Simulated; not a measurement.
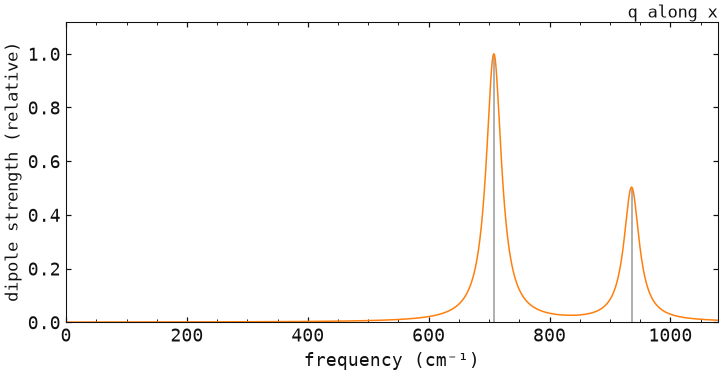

How it was computed, with an electronic-structure code: optical phonons of an insulator on the approach to the zone centre along x, y and z with the field of polar modes, imaginary frequencies are negative; plane waves with PAW datasets. Level: PBEsol, no spin polarisation.

```tsv
setting	value
wave cutoff	420 eV
k mesh	8×8×8
occupations	fixed
pressure	14 GPa
```

Structure:
```cif
data_structure
_symmetry_space_group_name_H-M 'P 1'
_symmetry_Int_Tables_number 1
_cell_length_a 3.2815
_cell_length_b 3.2815
_cell_length_c 3.2815
_cell_angle_alpha 90.000
_cell_angle_beta 90.000
_cell_angle_gamma 90.000
_cell_volume 35.34
loop_
_atom_site_label
_atom_site_type_symbol
_atom_site_fract_x
_atom_site_fract_y
_atom_site_fract_z
_atom_site_occupancy
Cs1 Cs 0.00000 0.00000 0.00000 1
H1 H 0.50000 0.50000 0.50000 1
```

Polar optical modes, transverse and longitudinal, approaching the zone centre along x for CsH, space group Pm-3m (No. 221). Lines are broadened by Lorentzians of 31 cm⁻¹ full width; the spectrum is scaled to its strongest line.

The transverse (TO, twofold) lines lie at 707.8 and the longitudinal (LO) ones at 935.7 cm⁻¹, the same along x, y and z by the cubic symmetry.

Keep in mind: response not fully shown to be converged on the k mesh.

Time and hardware: the PBEsol phonon run behind this took 17 s of wall time on one thread (processor not recorded). The program was a development build.
